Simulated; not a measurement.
# Ta (P-1): convergence with wavefunction cutoff

Aim: find how far wavefunction cutoff must go before the results for Ta settle, at PBE. This setting moves, with any that are tied to it; all else stays.

Everything below comes from runs of the program. Logs are shortened: lines on timing, memory, paths and dates and some standing lists are left out, and cuts for length are marked.

## (1) The cell of the first run

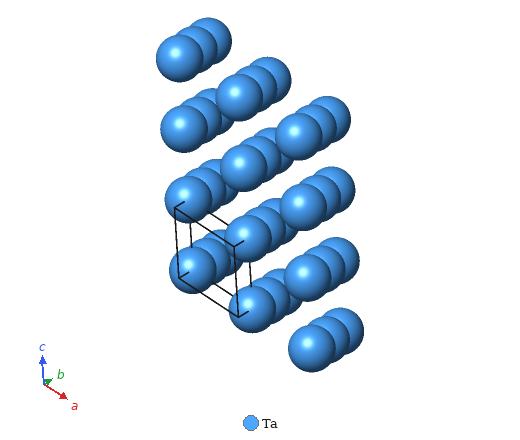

The structure, seen slightly off an axis (tantalum blue).

The cell isn't the ideal one: cell strained at random at fixed volume.

## (2) With wavefunction cutoff 200 eV

input.yaml reads:

```yaml
crystal:
  lattice:
    - [-1.620734, 1.654648, 1.62924]
    - [1.697801, -1.62617, 1.677829]
    - [1.622436, 1.627872, -1.600762]
  atoms:
    - { symbol: Ta, position: [0.001911, -0.023575, -0.004103] }
hamiltonian:
  xc: pbe
  pseudopotentials: { kind: paw }
kpoints:
  mp_grid: { grid: [8, 8, 8] }
scf:
  occupations: { method: gaussian, width: 0.1 }
output:
  forces: true
  stress: true
  eigenvalues: true
basis:
  ecutwfc: "200 eV"
```

Potentials or basis: built-in PAW.

Started as:

```sh
$ dft run input.yaml --threads 2 --pin off --max-ram 5632MiB --backend cpu --events-out ev --progress --plain --runs-dir out
```

It took 1.8 s on 2 threads of Intel Xeon at 2.50GHz (Skylake/Cascade Lake), shared host; peak memory 0.29 GiB.

What came out:

- Free energy: -9930.9937 eV
- Pressure: 2.0 GPa
- Band gap on the k mesh: none (metal or under the smearing width)

## (3) With wavefunction cutoff 250 eV

Changes to input.yaml since step 2:

```diff
@@ -19,2 +19,2 @@
 basis:
-  ecutwfc: "200 eV"
+  ecutwfc: "250 eV"
```

Potentials or basis: built-in PAW.

Started as:

```sh
$ dft run input.yaml --threads 2 --pin off --max-ram 5632MiB --backend cpu --events-out ev --progress --plain --runs-dir out
```

It took 2 s on 2 threads of Intel Xeon at 2.50GHz (Skylake/Cascade Lake), shared host; peak memory 0.3 GiB.

What came out:

```yaml
Free_energy: -9932.1424 eV
Pressure: 2.1 GPa
Band_gap_on_the_k_mesh: none (metal or under the smearing width)
```

## (4) With wavefunction cutoff 300 eV

Changes to input.yaml since step 3:

```diff
@@ -19,2 +19,2 @@
 basis:
-  ecutwfc: "250 eV"
+  ecutwfc: "300 eV"
```

Started as:

```sh
$ dft run input.yaml --threads 2 --pin off --max-ram 5632MiB --backend cpu --events-out ev --progress --plain --runs-dir out
```

It took 2.2 s on 2 threads of Intel Xeon at 2.50GHz (Skylake/Cascade Lake), shared host; peak memory 0.32 GiB.

What came out:

* Free energy: -9932.2473 eV
* Pressure: 1.8 GPa
* Band gap on the k mesh: none (metal or under the smearing width)

## (5) With wavefunction cutoff 350 eV

Changes to input.yaml since step 4:

```diff
@@ -19,2 +19,2 @@
 basis:
-  ecutwfc: "300 eV"
+  ecutwfc: "350 eV"
```

Started as:

```sh
$ dft run input.yaml --threads 2 --pin off --max-ram 5632MiB --backend cpu --events-out ev --progress --plain --runs-dir out
```

Wall time 2.4 s (2 threads of Intel Xeon at 2.50GHz (Skylake/Cascade Lake), shared host); peak memory 0.33 GiB.

Results:

* Free energy: -9932.2552 eV
* Pressure: 1.7 GPa
* Band gap on the k mesh: none (metal or under the smearing width)

## (6) With wavefunction cutoff 400 eV

Changes to input.yaml since step 5:

```diff
@@ -19,2 +19,2 @@
 basis:
-  ecutwfc: "350 eV"
+  ecutwfc: "400 eV"
```

Potentials or basis: built-in PAW.

Started as:

```sh
$ dft run input.yaml --threads 2 --pin off --max-ram 5632MiB --backend cpu --events-out ev --progress --plain --runs-dir out
```

Run time: 2.8 s. Hardware: 2 threads of Intel Xeon at 2.50GHz (Skylake/Cascade Lake), shared host; peak memory 0.34 GiB.

The run converged. Its results:

| Property | Result |
| --- | --- |
| Free energy | -9932.2588 eV |
| Pressure | 1.7 GPa |
| Band gap on the k mesh | none (metal or under the smearing width) |

## (7) With wavefunction cutoff 450 eV

Changes to input.yaml since step 6:

```diff
@@ -19,2 +19,2 @@
 basis:
-  ecutwfc: "400 eV"
+  ecutwfc: "450 eV"
```

Started as:

```sh
$ dft run input.yaml --threads 2 --pin off --max-ram 5632MiB --backend cpu --events-out ev --progress --plain --runs-dir out
```

Run time: 3.4 s. Hardware: 2 threads of Intel Xeon at 2.50GHz (Skylake/Cascade Lake), shared host; peak memory 0.35 GiB.

The run converged. Its results:

* Free energy: -9932.2599 eV
* Pressure: 1.7 GPa
* Band gap on the k mesh: none (metal or under the smearing width)

## (8) With wavefunction cutoff 500 eV

Changes to input.yaml since step 7:

```diff
@@ -19,2 +19,2 @@
 basis:
-  ecutwfc: "450 eV"
+  ecutwfc: "500 eV"
```

Started as:

```sh
$ dft run input.yaml --threads 2 --pin off --max-ram 5632MiB --backend cpu --events-out ev --progress --plain --runs-dir out
```

Wall time 3.6 s (2 threads of Intel Xeon at 2.50GHz (Skylake/Cascade Lake), shared host); peak memory 0.36 GiB.

It converged, with:

```yaml
Free_energy: -9932.2600 eV
Pressure: 1.7 GPa
Band_gap_on_the_k_mesh: none (metal or under the smearing width)
```

## (9) With wavefunction cutoff 600 eV

Changes to input.yaml since step 8:

```diff
@@ -19,2 +19,2 @@
 basis:
-  ecutwfc: "500 eV"
+  ecutwfc: "600 eV"
```

Potentials or basis: built-in PAW.

Started as:

```sh
$ dft run input.yaml --threads 2 --pin off --max-ram 5632MiB --backend cpu --events-out ev --progress --plain --runs-dir out
```

It took 4.2 s on 2 threads of Intel Xeon at 2.50GHz (Skylake/Cascade Lake), shared host; peak memory 0.38 GiB.

The run converged. Its results:

* Free energy: -9932.2603 eV
* Pressure: 1.7 GPa
* Band gap on the k mesh: none (metal or under the smearing width)

## (10) With wavefunction cutoff 800 eV

Changes to input.yaml since step 9:

```diff
@@ -19,2 +19,2 @@
 basis:
-  ecutwfc: "600 eV"
+  ecutwfc: "800 eV"
```

Potentials or basis: built-in PAW.

Started as:

```sh
$ dft run input.yaml --threads 2 --pin off --max-ram 5632MiB --backend cpu --events-out ev --progress --plain --runs-dir out
```

Standard output:

```text
Warning: RAYON_NUM_THREADS=2 ignored (pool sized by the plan → 2); use --threads N
Engine: dft, x86_64-unknown-linux-gnu
Pseudopotentials: kind: paw
Pseudopotential: Ta, paw, valence charge 13, recommended cutoff 420 eV (normal), Ta.paw
Functional definition: PBE
  parameter kappa = 0.804
  parameter beta = 0.06672455060314922
  exchange = pbe_x(kappa = kappa, mu = beta*pi^2/3)
  correlation = pbe_c(beta = beta)
Crystal: 1 atoms, lattice volume = 18.010 Å³
Basis set: ecut = 800 eV, 941 PW (Γ), exchange–correlation on 54×54×54 points (8 copies of the dense FFT grid, shifted against one another)
Bands: 11, of which v1, the nominal top of the filled ones, is band 7 counted from 1 (6 counted from 0)
Symmetry: 2 space group operations
Space group: P-1 (ITA 2), of the structure as read, at distance tolerance 2.6e-5 Å
k-points: 260 of 512
Non-local potential: Ta, projectors of the file, l = 0: 3, l = 1: 2, l = 2: 2, l = 3: 1
PAW form: soft (Blöchl's): semilocal exchange-correlation on the pseudo side does not see the compensation charge
PAW one-centre angular grid: Ta, 590 points (default); XC on 64 Gauss nodes
Initial density: superposition of atomic densities (neutral atoms: chi_scale 0, normalization atom), corrected by the library's trained network
Initial wavefunctions: pseudopotential atomic-orbital guess
Functional: x = pbe(κ = 0.804, μ = 0.2195149727645171), c = pbe(β = 0.06672455060314922)
SCF iter   1: F=—  HF=-9932.260910 eV  |F-HF|=—  |Δ(HF+E_count)|=         —  Δρ=3.67e-3  dr2=1.40e-3  ethr=1.77e-3  ⟨swp⟩=5.3  Hψ=16520  notcnv=0
preconditioner: auto → none  [metal: Δε(μ)=0.011 eV  Ē_g=8.326 eV  σ=0.100 eV  W_gap=0.06  n_scr=0 (ndim 8)  ℏωp=19.6 eV  f_vac=0.000  D(μ)=1.23/eV (n_scr^D=12)]
SCF iter   2: F=—  HF=-9932.260399 eV  |F-HF|=—  |Δ(HF+E_count)|=   5.10e-4  Δρ=1.43e-3  dr2=1.23e-4  ethr=1.07e-5  ⟨swp⟩=1.6  Hψ=5334  notcnv=0
SCF iter   3: F=—  HF=-9932.260432 eV  |F-HF|=—  |Δ(HF+E_count)|=   3.30e-5  Δρ=3.56e-4  dr2=5.55e-6  ethr=9.48e-7  ⟨swp⟩=2.0  Hψ=3288  notcnv=0
SCF iter   4: F=—  HF=-9932.260433 eV  |F-HF|=—  |Δ(HF+E_count)|=   4.63e-7  Δρ=2.29e-5  dr2=4.05e-8  ethr=4.27e-8  ⟨swp⟩=2.3  Hψ=4286  notcnv=0
iter 5 did not close the SCF: its close was put off for the readings that it lacked (scf_convergence_deferred on its scf_iter line)
SCF iter   5: F=-9932.260433 eV  HF=-9932.260433 eV  |F-HF|=6.04e-10  |Δ(HF+E_count)|=   1.08e-8  Δρ=5.53e-6  dr2=2.43e-9  ethr=3.12e-10  ⟨swp⟩=2.1  Hψ=4476  notcnv=0
SCF iter   6: F=-9932.260433 eV  HF=-9932.260433 eV  |F-HF|=2.18e-11  |Δ(HF+E_count)|=  8.51e-10  Δρ=9.61e-7  dr2=7.86e-11  ethr=1.87e-11  ⟨swp⟩=2.6  Hψ=9222  notcnv=0
SCF 1 converged in 6 iterations: F = -9932.260433 eV  dr2 = 7.86e-11
SCF converged after 6 iterations
Free energy (F): -9932.260433 eV
Harris-Foulkes:  -9932.260433 eV  (|F-HF|=2.18e-11)
Internal energy: -9932.254306 eV  (E = F + TS)
E sigma→0 (E₀):  -9932.257370 eV
Entropy (-TS):   -0.006126 eV (-6.126 meV/atom)
Fermi energy:    18.662787 eV
--- Per-component energies (eV) ---
  E_band       = -103.053717
  E_kinetic    = 366.228768
  E_local      = -548.578269  (includes V_loc(G=0)·N_el)
  E_nonlocal   = 15.097514
  E_hartree    = 190.741747
  E_xc         = -218.531353
  E_vxc        = -204.154654  (∫ρ·V_xc dr)
  E_paw        = -8396.747345  (= ΣΔE_a)
  E_vpaw       = -113.130646  (= ΣTr[D̂ρ^β])
  E_aug_tail   = -0.000001  (compensation charges beyond the density's cutoff)
  E_ewald      = -1340.465367
  E_smearing   = -0.006126  (= −TS)
  E_closure    = 0.000000  (closes the sum)
  Σ components = -9932.260433   (vs F -9932.260433, Δ=0.00e0)
--- Forces (eV/Å), atoms counted from 1 ---
  atom   1  Ta     0.00000000     0.00000000     0.00000000
  max |Σ_I F_I| component: 0.00e0 eV/Å
--- Stress (GPa, compression-positive) ---
        1.263009      -0.185450      -4.336747
       -0.185450       2.359025      -1.529149
       -4.336747      -1.529149       1.419449
  P = ⅓ Tr σ = 1.6805 GPa (16.805 kbar)
--- Band table (eV; the first three rows and the last of 260) ---
  k-point 0: bands = ["-48.3997", "-14.4261", "-14.3475", "-14.2703", "10.7465", "19.0183", "19.2597", "19.8271", "22.6617", "22.7805", "32.7877"]
  k-point 1: bands = ["-48.3824", "-14.5474", "-14.4096", "-14.3341", "11.4206", "18.8808", "19.1538", "20.1695", "22.1659", "22.7141", "33.5546"]
  k-point 2: bands = ["-48.3404", "-14.9657", "-14.5523", "-14.3468", "13.0332", "18.0757", "18.5753", "21.9749", "22.1178", "22.8643", "33.5014"]
  k-point 259: bands = ["-48.1935", "-15.2629", "-15.1641", "-15.1011", "14.8347", "14.8490", "24.9557", "25.5033", "26.0221", "26.9254", "27.3666"]
```

Run time: 5.9 s. Hardware: 2 threads of Intel Xeon at 2.50GHz (Skylake/Cascade Lake), shared host; peak memory 0.42 GiB.

What came out:

* Free energy: -9932.2604 eV
* Pressure: 1.7 GPa
* Band gap on the k mesh: none (metal or under the smearing width)

## (11) Summary

```tsv
wavefunction cutoff	energy less the tightest run, at zero smearing (meV/atom)	pressure (GPa)	SCF cycles	CPU time (s)	peak memory (GiB)
200 eV	1266.68	1.97	6	3.1	0.29
250 eV	118.04	2.05	6	3.5	0.3
300 eV	13.13	1.80	6	3.8	0.32
350 eV	5.23	1.72	6	4.2	0.33
400 eV	1.59	1.69	6	5	0.34
450 eV	0.54	1.68	6	6.3	0.35
500 eV	0.42	1.68	6	6.6	0.36
600 eV	0.15	1.68	6	7.8	0.38
800 eV	0.00	1.68	6	11	0.42
```

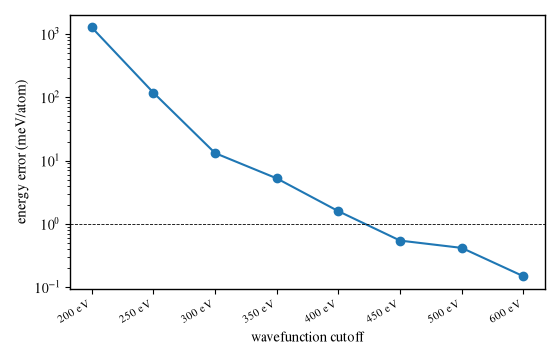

Size of the energy error against the tightest run, which is left out; errors under 0.01 meV/atom are drawn at 0.01, and the dashed line marks 1 meV/atom.

Against the tightest run, the energy stays within 1 meV/atom from 450 eV on; the pressure stays within 0.1 GPa from 350 eV on. The tightest run that finished is the yardstick and may itself not be fully converged.
